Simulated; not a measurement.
System: Pt₂W.

```yaml
crystal:
  lattice:
    - [2.77241, 0.00000, 0.00000]
    - [0.00000, 3.95573, 0.00000]
    - [0.00000, 0.00000, 8.29781]
  atoms:
    - { symbol: Pt, position: [0.00000, 0.00000, 0.66320] }
    - { symbol: Pt, position: [0.50000, 0.50000, 0.16320] }
    - { symbol: Pt, position: [0.00000, 0.00000, 0.33680] }
    - { symbol: Pt, position: [0.50000, 0.50000, 0.83680] }
    - { symbol: W, position: [0.00000, 0.00000, 0.00000] }
    - { symbol: W, position: [0.50000, 0.50000, 0.50000] }
```

Space group Immm; a cell that goes back to a database of computed crystals (as listed there, or changed since), not necessarily the ambient phase; started from the database_71 prototype, which need not be the ambient phase.

Level of theory: DFT r2SCAN, scalar-relativistic, plane waves, PAW.

Predict the valence pseudo-density and electron localisation function between the atoms.

Answer. Pt–Pt (2.71 Å): ρ at the midpoint is about 0.41 e/Å³; the ELF is about 0.25 at the midpoint (no localised pair shows between them).
Pt–W (2.77 Å): ρ is about 0.4 e/Å³ halfway; the ELF is about 0.40 at the midpoint.

Does the calculation make it a metal, or give it a gap?

Answer. It is gapless in this calculation (a metal or semimetal).

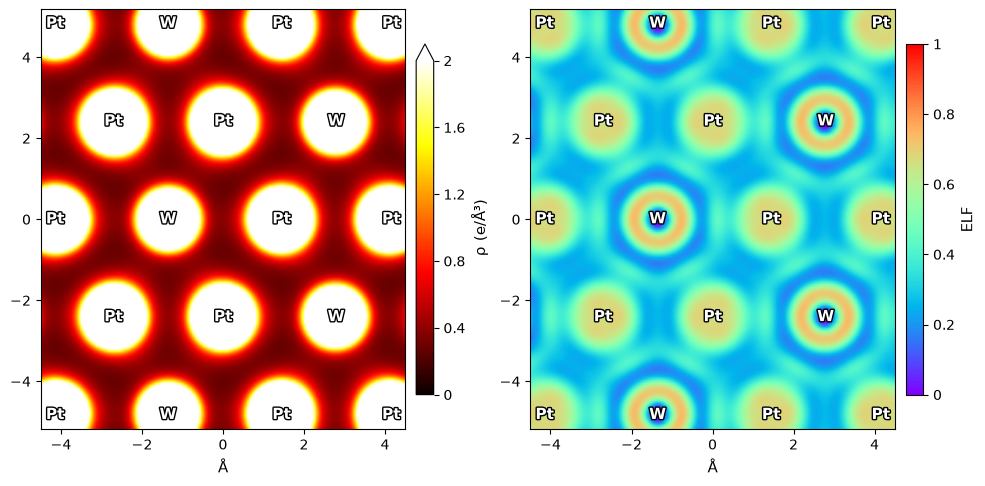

Computed valence pseudo-density and electron localisation function on the (11̄0) plane of the conventional cell, in this order. 

The density is the valence pseudo-density of a PAW calculation; it isn't the true density close to the nuclei.

Time and hardware: the r2SCAN cell relaxation behind this (3 atoms in its input) took 3.5 min of wall time on 4 threads of Arm Neoverse V2, with a peak memory of 1.8 GiB. Launch command: `dft run input.yaml --threads 4 --pin off --max-ram 8192MiB --backend cpu --events-out ev --progress --plain --runs-dir out`. The host was shared, and the program was a development build.
